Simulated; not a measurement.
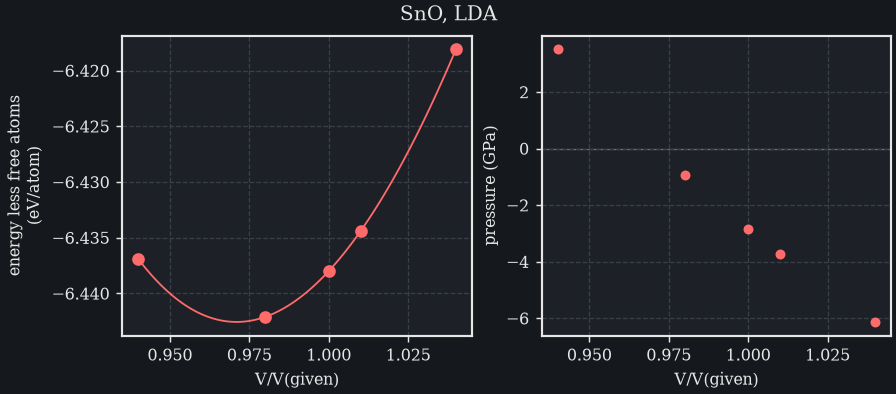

The picture above shows the energy less free atoms and pressure against V/V(given) for SnO, space group P4/nmm (No. 129).

Cell as given: a = 3.802 Å, b = 3.802 Å, c = 4.836 Å, α = 90.00°, β = 90.00°, γ = 90.00°; 4 atoms.

Computed with an electronic-structure code: periodic Kohn-Sham DFT of a crystal at fixed atoms, scaled to the stated factor times the given cell; pressure positive in compression, energy less spherical unpolarised free atoms. Level: LDA.

- method: all-electron LAPW
- relativity: scalar
- k mesh: 6×6×5
- occupations: Fermi–Dirac
- smearing width: 0.02 eV
- basis error target: 0.5 (meV/atom)
- nucleus: Gaussian

V(given) is 17.48 Å³/atom.

Q: How stiff is the solid, and where is its volume at rest?

A: A third-order Birch–Murnaghan fit gives V0 = 16.97 Å³/atom, B0 = 101 GPa and B′ = 3.2.

Q: What does the pressure do across the range?

A: It falls from 3.506 GPa at V/V(given) 0.94 to −6.130 GPa at 1.04, and changes sign near 0.97.

Note: small gap, it may come from the mesh; the atomic fractions, and in a volume scan the shape, are frozen while scaling, which makes layered, chain and framework solids too stiff.

The computed values:

```tsv
V/V(given)	energy less free atoms (eV/atom)	pressure (GPa)
0.94	-6.4369	3.506
0.98	-6.4421	-0.943
1.00	-6.4380	-2.851
1.01	-6.4344	-3.738
1.04	-6.4181	-6.130
```

Cost: 5 timed runs behind this (inputs of 4 atoms) took 72 s to 2.1 min of wall time each (median 73 s), on one thread of Arm Neoverse V1 or Arm Neoverse V2. Launch command: `dft run input.yaml --threads 1 --pin off --max-ram 4096MiB --backend cpu --events-out ev --progress --plain --runs-dir out`. The hosts were shared, and the program was a development build.
